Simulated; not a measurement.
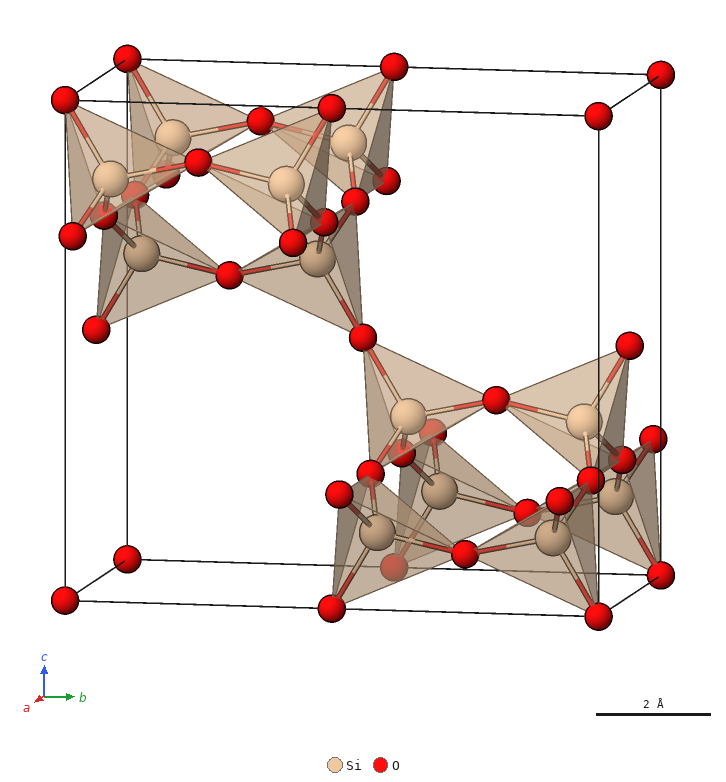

**Figure 1.** The structure (polyhedral view of the cell 2 times as large as that of the calculation, set on its symmetry axes, seen slightly off an axis; polyhedra are completed across the faces of the cell). An atom can appear more than once, as a periodic image.

# SiO₂: single-point calculation

SiO₂ (Imma, 12 atoms in the cell), computed with DFT, PBE, plane waves, PAW, no spin polarisation.

The structure derives from a Materials Project entry. Some settings of this run were made unusual or wrong on purpose.

**Input**
```yaml
crystal:
  lattice:
    - [-2.6432614685, 4.825229605, 4.4717449361]
    - [2.6432614685, -4.825229605, 4.4717449361]
    - [2.6432614685, 4.825229605, -4.4717449361]
  atoms:
    - { symbol: Si, position: [0.930512584, 0.8452085404, 0.0853040435] }
    - { symbol: Si, position: [0.7400955031, 0.1547914596, 0.5853040435] }
    - { symbol: Si, position: [0.069487416, 0.1547914596, 0.9146959565] }
    - { symbol: Si, position: [0.2599044969, 0.8452085404, 0.4146959565] }
    - { symbol: O, position: [0.1332949682, 0.8832949682, 0.25] }
    - { symbol: O, position: [0.8667050318, 0.1167050318, 0.75] }
    - { symbol: O, position: [0.7934944812, 0.5, 0.7934944812] }
    - { symbol: O, position: [0.2065055188, 0.0, 0.7065055188] }
    - { symbol: O, position: [0.2065055188, 0.5, 0.2065055188] }
    - { symbol: O, position: [0.7934944812, 0.0, 0.2934944812] }
    - { symbol: O, position: [0.0, 0.0, 0.0] }
    - { symbol: O, position: [0.5, 0.0, 0.5] }
basis:
  ecutwfc: 420
kpoints:
  mp_grid: { grid: [6, 5, 7] }
hamiltonian:
  xc: pbe
scf:
  occupations: { method: gaussian, width: 0.02 }
  max_iter: 80
output:
  forces: true
  eigenvalues: true
  stress: true
```

Run as:
```bash
dft run input.yaml --threads 2 --pin off --max-ram 5120MiB --backend cpu --events-out ev --progress --plain --runs-dir out
```

**Log**
```
Warning: crystal.symmetry: narrowed to the stabiliser of the k-point mesh — unitary ops 8 → 2; excluded 6 operations that carry a point of the 6×5×7 mesh (shift [0, 0, 0]) off the mesh (the run samples exactly the mesh kpoints.mp_grid names, as under crystal.symmetry.detect: false, and its converged state has the mesh's symmetry, not the crystal's; ε∞, the Born charges and the force constants of a linear response (`dielectric:` by the response, `phonons.method: dfpt`) are averaged over those of the crystal's operations that the state keeps within a tolerance, where `mesh_tensors`, `unaveraged_element` or `gamma_mean_max_change_ev_ang2` stands beside them; a row that `dielectric.field_direction` solves alone is averaged likewise, with nothing beside; a Γ-centred mesh of equal divisions is mapped onto itself by every operation and keeps the whole group, as does a half-shifted one under kpoints.further_shifts: images)
Engine: dft, aarch64-unknown-linux-gnu
Pseudopotentials: kind: paw
Pseudopotential: Si, paw, valence charge 4, recommended cutoff 420 eV (normal), Si.paw
Pseudopotential: O, paw, valence charge 6, recommended cutoff 420 eV (normal), O.paw
Functional definition: PBE
  parameter kappa = 0.804
  parameter beta = 0.06672455060314922
  exchange = pbe_x(kappa = kappa, mu = beta*pi^2/3)
  correlation = pbe_c(beta = beta)
Crystal: 12 atoms, lattice volume = 228.137 Å³
Basis set: ecut = 420 eV, 4455 PW (Γ), exchange–correlation on 96×96×96 points (8 copies of the dense FFT grid, shifted against one another)
Bands: 44, of which v1, the nominal top of the filled ones, is band 32 counted from 1 (31 counted from 0)
Symmetry: 2 space group operations
k-points: 106 of 210
Non-local potential: Si, projectors of the file, l = 0: 2, l = 1: 2, l = 2: 2
Non-local potential: O, projectors of the file, l = 0: 2, l = 1: 2, l = 2: 1
PAW form: soft (Blöchl's): semilocal exchange-correlation on the pseudo side does not see the compensation charge
PAW one-centre angular grid: Si, 110 points (default); XC on 64 Gauss nodes
PAW one-centre angular grid: O, 110 points (default); XC on 64 Gauss nodes
Initial density: superposition of atomic densities (neutral atoms: chi_scale 0, normalization atom), corrected by the library's trained network
Initial wavefunctions: pseudopotential atomic-orbital guess
Functional: x = pbe(κ = 0.804, μ = 0.2195149727645171), c = pbe(β = 0.06672455060314922)
SCF iter   1: F=—  HF=-7096.281118 eV  |F-HF|=—  |Δ(HF+E_count)|=         —  Δρ=1.70e-3  dr2=6.49e-3  ethr=1.77e-3  ⟨swp⟩=7.9  Hψ=25348  notcnv=0  defer=73
preconditioner: auto → Resta (q_TF=auto, 2.207 Å⁻¹)  ε∞=2.5  [insulator: Δε(μ)=5.394 eV  Ē_g=16.219 eV  σ=0.020 eV  W_gap=1.00  n_scr=44 (ndim 8)  ℏωp=19.7 eV  f_vac=0.380  D(μ)=0.00/eV (n_scr^D=0)  ε∞_Penn≈2.5  vacuum switching on, ρ_ref=1.9e-2 e/Å³]
SCF iter   2: F=—  HF=-7096.283016 eV  |F-HF|=—  |Δ(HF+E_count)|=   1.90e-3  Δρ=6.30e-4  dr2=6.87e-4  ethr=1.01e-5  ⟨swp⟩=3.3  Hψ=9354  notcnv=0  defer=625
SCF iter   3: F=—  HF=-7096.283717 eV  |F-HF|=—  |Δ(HF+E_count)|=   7.02e-4  Δρ=2.61e-4  dr2=1.68e-4  ethr=1.07e-6  ⟨swp⟩=2.0  Hψ=7108  notcnv=0  defer=307
automatic band count: iteration 3 solves 41 bands in place of 44: the levels show a gap, and the empty bands left out lie too high to hold charge; the band table lists the bands solved (type scf.n_extra_bands for more)
SCF iter   4: F=—  HF=-7096.283811 eV  |F-HF|=—  |Δ(HF+E_count)|=   9.38e-5  Δρ=7.78e-5  dr2=1.08e-5  ethr=2.62e-7  ⟨swp⟩=2.0  Hψ=7037  notcnv=0  defer=307
SCF iter   5: F=—  HF=-7096.283542 eV  |F-HF|=—  |Δ(HF+E_count)|=   2.69e-4  Δρ=3.31e-5  dr2=1.49e-6  ethr=1.68e-8  ⟨swp⟩=2.1  Hψ=7026  notcnv=0  defer=307
SCF iter   6: F=-7096.283542 eV  HF=-7096.283542 eV  |F-HF|=4.16e-8  |Δ(HF+E_count)|=   3.37e-8  Δρ=5.73e-6  dr2=4.48e-8  ethr=1.56e-10  ⟨swp⟩=10.2  Hψ=23048  notcnv=0
SCF 1 converged in 6 iterations: F = -7096.283542 eV  dr2 = 4.48e-8
  greatest PAW one-centre occupation: 0.860 electrons in one spin orbital (limit 2), on the O atom at site 9 (counted from 0), in its partial waves of l = 0
```

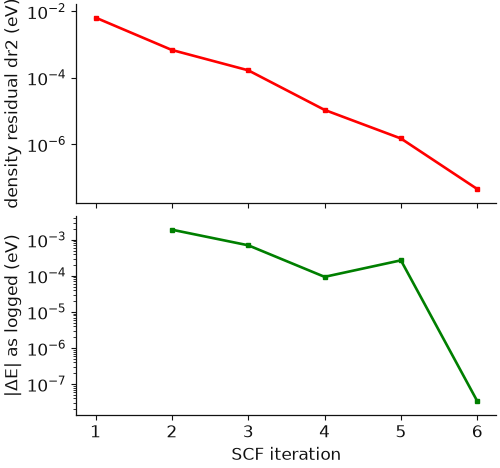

**Figure 2.** Convergence of the self-consistent field: density residual dr2 and size of the energy change against the SCF iteration. The residual falls at every step.

```
SCF converged after 6 iterations
Free energy (F): -7096.283542 eV
Harris-Foulkes:  -7096.283542 eV  (|F-HF|=4.16e-8)
Internal energy: -7096.283542 eV  (E = F + TS)
E sigma→0 (E₀):  -7096.283542 eV
Fermi energy:    2.025838 eV
--- Per-component energies (eV) ---
  E_band       = -490.732450
  E_kinetic    = 1606.353913
  E_local      = -6078.653787  (includes V_loc(G=0)·N_el)
  E_nonlocal   = 479.289209
  E_hartree    = 2377.283163
  E_xc         = -815.059337
  E_vxc        = -945.797864  (∫ρ·V_xc dr)
  E_paw        = -3325.091932  (= ΣΔE_a)
  E_vpaw       = -306.516483  (= ΣTr[D̂ρ^β])
  E_aug_tail   = 0.020820  (compensation charges beyond the density's cutoff)
  E_ewald      = -1340.425590
  E_smearing   = -0.000000  (= −TS)
  E_closure    = -0.000000  (closes the sum)
  Σ components = -7096.283542   (vs F -7096.283542, Δ=0.00e0)
--- Forces (eV/Å), atoms counted from 1 ---
  atom   1  Si     0.00002033     0.00140140     0.00091183
  atom   2  Si     0.00001713     0.00140184    -0.00091233
  atom   3  Si    -0.00002033    -0.00140140    -0.00091183
  atom   4  Si    -0.00001713    -0.00140184     0.00091233
  atom   5  O     -0.00000785     0.00001458    -0.00019558
  atom   6  O      0.00000785    -0.00001458     0.00019558
  atom   7  O     -0.00001384     0.00030602    -0.00000777
  atom   8  O      0.00001177    -0.00030531     0.00000692
  atom   9  O      0.00001384    -0.00030602     0.00000777
  atom  10  O     -0.00001177     0.00030531    -0.00000692
  atom  11  O      0.00000000     0.00000000     0.00000000
  atom  12  O      0.00000000     0.00000000     0.00000000
  max |Σ_I F_I| component: 3.39e-21 eV/Å
--- Stress (GPa, compression-positive) ---
        0.007679       0.000082      -0.000006
        0.000082       0.025219       0.000002
       -0.000006       0.000002       0.000994
  P = ⅓ Tr σ = 0.0113 GPa (0.113 kbar)
--- Band table (eV; the first three rows and the last of 106) ---
  k-point 0: bands = ["-20.0533", "-19.1677", "-18.7001", "-18.6586", "-18.1139", "-18.0662", "-18.0556", "-18.0547", "-9.5426", "-9.1010", "-8.5343", "-6.3807", "-6.2428", "-6.2383", "-6.2122", "-5.7173", "-4.0723", "-3.7638", "-3.2091", "-3.1665", "-2.7163", "-2.7153", "-2.6839", "-2.6743", "-2.1042", "-2.0612", "-2.0498", "-1.8710", "-1.7238", "-1.3574", "-1.1134", "-0.6672", "4.7189", "7.7127", "7.7970", "7.9840", "8.3957", "8.4776", "8.6812", "9.0047", "9.2157"]
  k-point 1: bands = ["-20.0057", "-19.1353", "-18.8550", "-18.6119", "-18.1095", "-18.0650", "-18.0576", "-18.0562", "-9.5372", "-8.8853", "-8.5847", "-6.3545", "-6.3495", "-6.2510", "-6.1847", "-5.7022", "-4.0592", "-3.7989", "-3.3005", "-3.1206", "-2.7913", "-2.7019", "-2.6976", "-2.6093", "-2.2038", "-2.0958", "-2.0794", "-1.8029", "-1.6720", "-1.4991", "-1.0591", "-0.7832", "4.9513", "7.7859", "7.8095", "8.0535", "8.5074", "8.6830", "8.7324", "9.0857", "9.1125"]
  k-point 2: bands = ["-19.8677", "-19.1056", "-19.0437", "-18.6526", "-18.0978", "-18.0674", "-18.0600", "-18.0596", "-9.4304", "-8.7327", "-8.3859", "-6.6565", "-6.2967", "-6.2650", "-6.1010", "-5.7125", "-4.0367", "-3.8950", "-3.3754", "-3.0435", "-3.0289", "-2.7523", "-2.6484", "-2.4610", "-2.3209", "-2.1624", "-2.0662", "-1.8959", "-1.8407", "-1.3857", "-1.0707", "-0.9933", "5.5790", "7.7977", "7.9923", "8.2500", "8.3108", "8.5768", "9.1090", "9.1704", "9.4208"]
  k-point 105: bands = ["-19.7463", "-19.3321", "-19.1934", "-18.3687", "-18.0878", "-18.0756", "-18.0590", "-18.0579", "-9.9580", "-8.3552", "-7.9762", "-6.9908", "-6.4129", "-6.1570", "-5.9300", "-5.8251", "-3.9785", "-3.9554", "-3.3279", "-3.1217", "-2.9614", "-2.9024", "-2.6385", "-2.4815", "-2.3769", "-2.3000", "-2.1942", "-1.9069", "-1.6565", "-1.0694", "-1.0306", "-0.9699", "6.1596", "7.2320", "7.7664", "7.9897", "8.0757", "8.3745", "8.8299", "9.0219", "9.2909"]
```

**Outcome**

```tsv
quantity	value
outcome	converged
space group (tolerance 0.01 Å)	Imma (74)
electrons treated	64
free energy	−7096.2835 eV
Fermi energy	2.026 eV
gap on the k-point mesh	5.39 eV
pressure	0.01 GPa
largest force (length of the vector)	0.002 eV/Å
hardware	2 threads of Arm Neoverse V1, 24 GiB of memory available, shared host
wall time	28 s (CPU time 56 s)
peak memory	0.95 GiB
```

This input holds a deliberate fault: a mesh that breaks the symmetry (`kpoints.mp_grid.grid`). It hardly changed the energy here: the run converged to that of the sound run within 1 meV per atom. Warnings of the run: the k-point mesh lowers the symmetry that the run can use.
